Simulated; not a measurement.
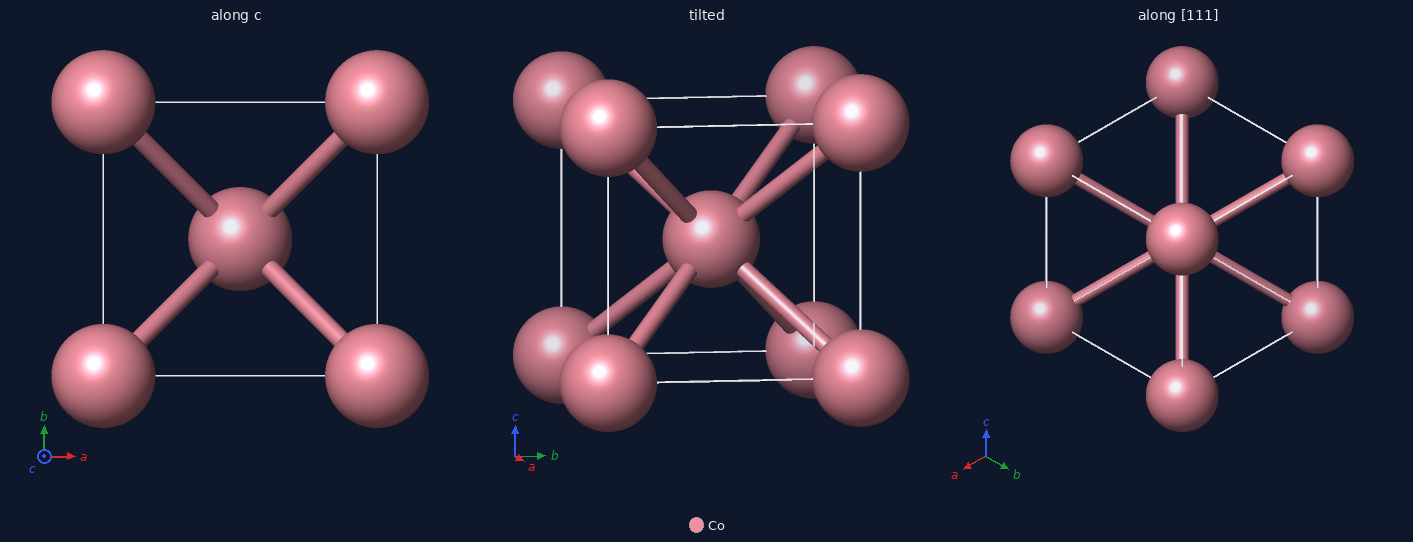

Crystal structure, ball-and-stick style, seen along the c axis, slightly off an axis and along [111]. Atoms at the boundary of the conventional unit cell (the box) are drawn once for each face, edge or corner they touch.

Contacts drawn as bonds: Co–Co up to 2.79 Å (cut-off distances).

### How many atoms are there in one cell?

2 (cobalt), counting shared atoms by their share.

### Name the structure type.

Body-centred cubic (W type).

### To which atoms is each Co bonded?

Eight Co in a cubic arrangement.

The model was built from a measured structure from the Crystallography Open Database, with elements exchanged, so it need not be a known form of the compound. The cell was then strained or its atoms displaced on purpose. A calculation with the program used it as input.

At this level of theory the cell isn't at rest (stretched, at -21 GPa), so its distances can differ from those at equilibrium, the more so the softer the solid.

The PBEsol single point behind this took 8.9 s of wall time on one thread (processor not recorded). The program was a development build.
